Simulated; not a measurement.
**ZnSnP2: single-point calculation (part 1 of 2)**

System: ZnSnP2 (I-42d, 8 atoms in the cell).
Method: DFT, PBE with spin-orbit coupling, plane waves, PAW.

The structure derives from a Materials Project entry. The geometry comes from this level: r2SCAN. Figures and captions count atoms from 1; the log counts them from 0 in places.

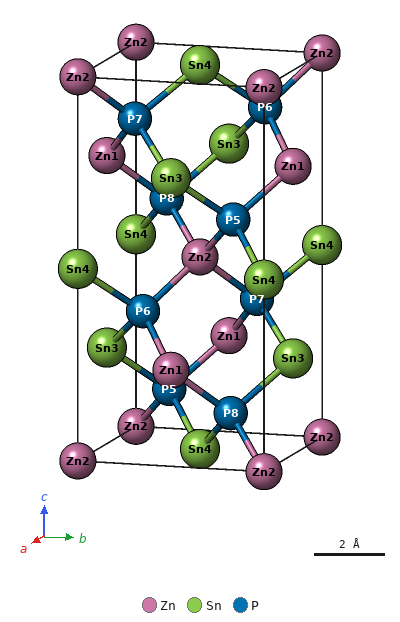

*The structure (ball-and-stick view of the cell 2 times as large as that of the calculation, set on its symmetry axes, seen slightly off an axis; atoms are numbered from 1 in the order of the input).*

Near neighbours in the crystal (not all of them lie inside the picture): Zn has 4 P at 2.38 Å; Sn has 4 P at 2.52 Å; P has 2 Sn at 2.52 Å and 2 Zn at 2.38 Å.

### Results in brief

| quantity | value |
| --- | --- |
| outcome | converged |
| space group (tolerance 0.01 Å) | I-42d (122) |
| electrons treated | 72 |
| free energy | −21715.3036 eV |
| Fermi energy | 7.717 eV |
| gap on the k-point mesh | 0.81 eV |
| net moment of the cell | 0.00 μB |
| integrated absolute moment | 0.00 μB |
| pressure | 1.95 GPa |
| largest force (length of the vector) | 0.085 eV/Å |
| hardware | 8 threads of Intel Xeon @ 2.70GHz, 189 GiB of memory available, shared host |
| wall time | 41 s (CPU time 4.9 min) |
| peak memory | 2.9 GiB |

### Input file
```yaml
crystal:
  lattice:
    - [-2.8252090228, 2.8252090228, 5.6635693142]
    - [2.8252090228, -2.8252090228, 5.6635693142]
    - [2.8252090228, 2.8252090228, -5.6635693142]
  atoms:
    - { symbol: Zn, position: [0.75, 0.25, 0.5] }
    - { symbol: Zn, position: [0.0, 0.0, 0.0] }
    - { symbol: Sn, position: [0.25, 0.75, 0.5] }
    - { symbol: Sn, position: [0.5, 0.5, 0.0] }
    - { symbol: P, position: [0.375, 0.3532624375, 0.4782624375] }
    - { symbol: P, position: [0.6467375625, 0.125, 0.0217375625] }
    - { symbol: P, position: [0.1032624375, 0.625, 0.9782624375] }
    - { symbol: P, position: [0.875, 0.8967375625, 0.5217375625] }
kpoints:
  mp_grid: { grid: [6, 6, 6] }
  band_path:
    path:
      - [0.0, 0.0, 0.0]
      - [0.0, 0.0, 0.5]
      - [0.25, 0.25, 0.25]
      - [0.0, 0.5, 0.0]
      - [0.5, 0.5, -0.5]
      - [0.3122100768, 0.6877899232, -0.3122100768]
      - [-0.3122100768, 0.3122100768, 0.3122100768]
      - [-0.1244201537, 0.1244201537, 0.5]
      - [0.5, 0.5, -0.1244201537]
    npoints: 1
hamiltonian:
  xc: pbe
scf:
  occupations: { method: fermi_dirac, width: 0.02 }
  n_extra_bands: 12
magnetization:
  noncollinear: true
  spin_orbit: true
output:
  forces: true
  stress: true
  eigenvalues: true
  write_density: true
  write_potential: true
  elf: true
  volumetric_format: npy
```

Command:
```bash
dft run input.yaml --threads 8 --pin off --max-ram 20275MiB --backend cpu --events-out ev --progress --plain --runs-dir out
```

### Output
```
scf.n_extra_bands = 12 over 72 filled bands (N_el = 72.0): the run solves 84 bands
Engine: dft, x86_64-unknown-linux-gnu
Pseudopotentials: kind: paw_fr
Pseudopotential: Zn, paw_fr, valence charge 12, recommended cutoff 420 eV (normal), Zn.paw#standard-fr
Pseudopotential: Sn, paw_fr, valence charge 14, recommended cutoff 420 eV (normal), Sn.paw#standard-fr
Pseudopotential: P, paw_fr, valence charge 5, recommended cutoff 420 eV (normal), P.paw#standard-fr
Functional definition: PBE
  parameter kappa = 0.804
  parameter beta = 0.06672455060314922
  exchange = pbe_x(kappa = kappa, mu = beta*pi^2/3)
  correlation = pbe_c(beta = beta)
non-collinear run that drives no moment, with spin-orbit: no starting moment large enough to seed its density (crystal.atoms[].spin), no starting occupations that ask for one, no magnetisation constraint and no magnetic field, so the semilocal B_xc is pinned to zero
Crystal: 8 atoms, lattice volume = 180.822 Å³
Basis set: ecut = 420 eV, 3555 PW (Γ), exchange–correlation on 96×96×96 points (8 copies of the dense FFT grid, shifted against one another)
Bands: 84, of which v1, the nominal top of the filled ones, is band 72 counted from 1 (71 counted from 0)
Symmetry: 8 space group operations + 8 with time reversal
Magnetic group: BNS 122.334 (UNI 994), of the structure as read, at distance tolerance 5.7e-5 Å
k-points: 30 of 216 (time reversal used)
Projection manifold: j_resolved (fully-relativistic pseudo-atomic orbitals)
Non-local potential: Zn, projectors of the file, l = 0: 2, l = 1: 4, l = 2: 6, l = 3: 2
Non-local potential: Sn, projectors of the file, l = 0: 2, l = 1: 4, l = 2: 4, l = 3: 4
Non-local potential: P, projectors of the file, l = 0: 2, l = 1: 4, l = 2: 4
PAW form: soft (Blöchl's): semilocal exchange-correlation on the pseudo side does not see the compensation charge
PAW one-centre angular grid: Zn, 590 points (default); XC on 64 Gauss nodes
PAW one-centre angular grid: Sn, 590 points (default); XC on 64 Gauss nodes
PAW one-centre angular grid: P, 110 points (default); XC on 64 Gauss nodes
Initial density: superposition of atomic densities (chi_scale 0.1, normalization cell, long waves kept (reshape's long-wave potential 0.01 eV rms))
Initial wavefunctions: pseudopotential atomic-orbital guess
Functional: x = pbe(κ = 0.804, μ = 0.2195149727645171), c = pbe(β = 0.06672455060314922)
SCF iter   1: F=—  HF=-21716.258899 eV  |F-HF|=—  |Δ(HF+E_count)|=         —  Δρ=3.72e-2  dr2=3.77e0  dr2_m=0.00e0 (ungated)  ethr=3.10e-3  |M|=0.00e0 ∫|m|=0.00e0 μB  |m|>n=0.0e0 m-floor=0.0e0 τ_xc=0.0e0  β_m=0.30  ⟨swp⟩=9.2  Hψ=13643  notcnv=0  defer=1
preconditioner: auto → Resta (q_TF=auto, 2.340 Å⁻¹)  ε∞=4.4  [insulator: Δε(μ)=1.074 eV  Ē_g=12.736 eV  σ=0.020 eV  W_gap=1.00  n_scr=36 (ndim 8)  ℏωp=23.4 eV  f_vac=0.000  D(μ)=0.00/eV (n_scr^D=0)  ε∞_Penn≈4.4]
spin=Noncollinear: Resta preconditioning applied to the charge; magnetization (m_x, m_y, m_z) channels mix plain (no charge-response kernel on spin).
SCF iter   2: F=—  HF=-21715.649177 eV  |F-HF|=—  |Δ(HF+E_count)|=   6.10e-1  Δρ=2.64e-2  dr2=1.71e0  dr2_m=0.00e0 (ungated)  ethr=3.10e-3  |M|=0.00e0 ∫|m|=0.00e0 μB  |m|>n=0.0e0 m-floor=0.0e0 τ_xc=0.0e0  β_m=0.60  ⟨swp⟩=2.0  Hψ=3088  notcnv=0  defer=182
SCF iter   3: F=—  HF=-21715.294142 eV  |F-HF|=—  |Δ(HF+E_count)|=   3.55e-1  Δρ=5.49e-3  dr2=5.49e-2  dr2_m=0.00e0 (ungated)  ethr=2.38e-3  |M|=0.00e0 ∫|m|=0.00e0 μB  |m|>n=0.0e0 m-floor=0.0e0 τ_xc=0.0e0  β_m=0.80  ⟨swp⟩=3.0  Hψ=4181  notcnv=0  defer=182
SCF iter   4: F=—  HF=-21715.309927 eV  |F-HF|=—  |Δ(HF+E_count)|=   1.58e-2  Δρ=3.85e-3  dr2=1.79e-2  dr2_m=0.00e0 (ungated)  ethr=7.62e-5  |M|=0.00e0 ∫|m|=0.00e0 μB  |m|>n=0.0e0 m-floor=0.0e0 τ_xc=0.0e0  β_m=0.63  ⟨swp⟩=3.1  Hψ=5110  notcnv=0  defer=178
SCF iter   5: F=—  HF=-21715.302326 eV  |F-HF|=—  |Δ(HF+E_count)|=   7.60e-3  Δρ=1.06e-3  dr2=2.64e-3  dr2_m=0.00e0 (ungated)  ethr=2.49e-5  |M|=0.00e0 ∫|m|=0.00e0 μB  |m|>n=0.0e0 m-floor=0.0e0 τ_xc=0.0e0  β_m=0.72  ⟨swp⟩=2.0  Hψ=4142  notcnv=0  defer=178
SCF iter   6: F=—  HF=-21715.303184 eV  |F-HF|=—  |Δ(HF+E_count)|=   8.58e-4  Δρ=4.35e-4  dr2=4.58e-4  dr2_m=0.00e0 (ungated)  ethr=3.67e-6  |M|=0.00e0 ∫|m|=0.00e0 μB  |m|>n=0.0e0 m-floor=0.0e0 τ_xc=0.0e0  β_m=0.81  ⟨swp⟩=2.0  Hψ=4684  notcnv=0  defer=178
SCF iter   7: F=—  HF=-21715.303539 eV  |F-HF|=—  |Δ(HF+E_count)|=   3.55e-4  Δρ=1.31e-4  dr2=3.07e-5  dr2_m=0.00e0 (ungated)  ethr=6.37e-7  |M|=0.00e0 ∫|m|=0.00e0 μB  |m|>n=0.0e0 m-floor=0.0e0 τ_xc=0.0e0  β_m=0.84  ⟨swp⟩=2.0  Hψ=4502  notcnv=0  defer=178
SCF iter   8: F=—  HF=-21715.303584 eV  |F-HF|=—  |Δ(HF+E_count)|=   4.52e-5  Δρ=2.07e-5  dr2=5.78e-7  dr2_m=0.00e0 (ungated)  ethr=4.26e-8  |M|=0.00e0 ∫|m|=0.00e0 μB  |m|>n=0.0e0 m-floor=0.0e0 τ_xc=0.0e0  β_m=0.92  ⟨swp⟩=3.3  Hψ=5223  notcnv=0  defer=178
SCF iter   9: F=-21715.303586 eV  HF=-21715.303586 eV  |F-HF|=2.75e-8  |Δ(HF+E_count)|=   1.78e-6  Δρ=8.77e-6  dr2=9.09e-8  dr2_m=0.00e0 (ungated)  ethr=1.39e-10  |M|=0.00e0 ∫|m|=0.00e0 μB  |m|>n=0.0e0 m-floor=0.0e0 τ_xc=0.0e0  ⟨swp⟩=20.8  Hψ=23302  notcnv=0
SCF 1 converged in 9 iterations: F = -21715.303586 eV  dr2 = 9.09e-8
  greatest PAW one-centre occupation: 0.991 electrons in one spin orbital (limit 2), on the Sn atom at site 3 (counted from 0), in its partial waves of l = 2
```

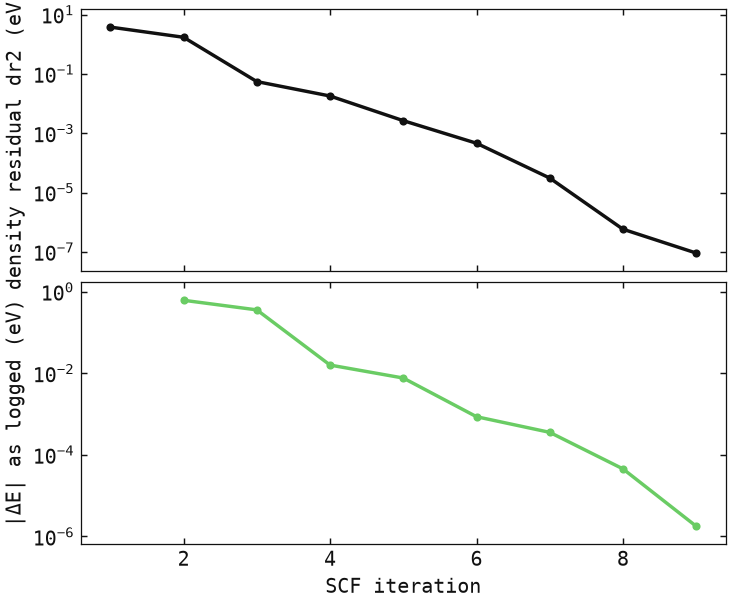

*Convergence of the self-consistent field: density residual dr2 and size of the energy change against the SCF iteration.*

The residual falls at every step.

```
NSCF: frozen V_eff on 9 k-points
SCF converged after 9 iterations
Magnetization: |M| = 0.0000 μB,  M = (+0.0000, +0.0000, +0.0000) μB
Absolute magnetization: 0.0000 μB (∫|m|)
  site 0: m = (+0.0000, +0.0000, +0.0000) μB, |m| = 0.0000 μB  (R = 0.98 Å)
  site 1: m = (+0.0000, +0.0000, +0.0000) μB, |m| = 0.0000 μB  (R = 0.98 Å)
  site 2: m = (+0.0000, +0.0000, +0.0000) μB, |m| = 0.0000 μB  (R = 1.04 Å)
  site 3: m = (+0.0000, +0.0000, +0.0000) μB, |m| = 0.0000 μB  (R = 1.04 Å)
  site 4: m = (+0.0000, +0.0000, +0.0000) μB, |m| = 0.0000 μB  (R = 0.98 Å)
  site 5: m = (+0.0000, +0.0000, +0.0000) μB, |m| = 0.0000 μB  (R = 0.98 Å)
  site 6: m = (+0.0000, +0.0000, +0.0000) μB, |m| = 0.0000 μB  (R = 0.98 Å)
  site 7: m = (+0.0000, +0.0000, +0.0000) μB, |m| = 0.0000 μB  (R = 0.98 Å)
Free energy (F): -21715.303586 eV
Harris-Foulkes:  -21715.303586 eV  (|F-HF|=2.75e-8)
Internal energy: -21715.303586 eV  (E = F + TS)
E sigma→0 (E₀):  -21715.303586 eV
Fermi energy:    7.717302 eV
--- Per-component energies (eV) ---
  E_band       = -202.794922
  E_kinetic    = 916.716360
  E_local      = -6364.491919  (includes V_loc(G=0)·N_el)
  E_nonlocal   = 1295.755899
  E_hartree    = 3011.537808
  E_xc         = -1284.712578
  E_vxc        = -538.031719  (∫ρ·V_xc dr)
  E_paw        = -14211.847145  (= ΣΔE_a)
  E_vpaw       = -1535.832192  (= ΣTr[D̂ρ^β])
  E_aug_tail   = -0.000703  (compensation charges beyond the density's cutoff)
  E_ewald      = -5078.261307
  E_smearing   = -0.000000  (= −TS)
  E_closure    = 0.000000  (closes the sum)
  Σ components = -21715.303586   (vs F -21715.303586, Δ=0.00e0)
--- Forces (eV/Å), atoms counted from 1 ---
  atom   1  Zn     0.00000000     0.00000000    -0.00000000
  atom   2  Zn     0.00000000    -0.00000000    -0.00000000
  atom   3  Sn     0.00000000     0.00000000     0.00000000
  atom   4  Sn     0.00000000     0.00000000     0.00000000
  atom   5  P     -0.08484526     0.00000000    -0.00000000
  atom   6  P      0.00000000     0.08484526     0.00000000
  atom   7  P      0.00000000    -0.08484526     0.00000000
  atom   8  P      0.08484526     0.00000000     0.00000000
  max |Σ_I F_I| component: 1.56e-17 eV/Å
--- Stress (GPa, compression-positive) ---
        1.957567       0.000000       0.000000
        0.000000       1.957567      -0.000000
        0.000000       0.000000       1.935910
  P = ⅓ Tr σ = 1.9503 GPa (19.503 kbar)
--- Band table (eV; the first three rows and the last of 30) ---
  k-point 0: bands = ["-14.8626", "-14.8626", "-14.8624", "-14.8624", "-14.8562", "-14.8562", "-14.8478", "-14.8478", "-13.8576", "-13.8576", "-13.8434", "-13.8434", "-13.8156", "-13.8156", "-13.8141", "-13.8141", "-13.8090", "-13.8090", "-13.8051", "-13.8051", "-5.0337", "-5.0337", "-2.6731", "-2.6731", "-2.6455", "-2.6455", "-2.6333", "-2.6333", "-0.5571", "-0.5571", "0.3274", "0.3274", "0.3290", "0.3290", "0.4705", "0.4705", "0.5455", "0.5455", "0.6415", "0.6415", "0.6900", "0.6900", "0.7018", "0.7018", "0.8757", "0.8757", "0.8932", "0.8932", "0.9404", "0.9404", "1.0388", "1.0388", "2.2090", "2.2090", "3.5765", "3.5765", "3.7565", "3.7565", "3.8360", "3.8360", "3.9081", "3.9081", "4.7575", "4.7575", "4.8061", "4.8061", "7.2225", "7.2225", "7.3019", "7.3019", "7.3054", "7.3054", "8.1167", "8.1167", "8.6942", "8.6942", "8.9216", "8.9216", "10.4040", "10.4040", "10.7511", "10.7511", "10.8668", "10.8668"]
```
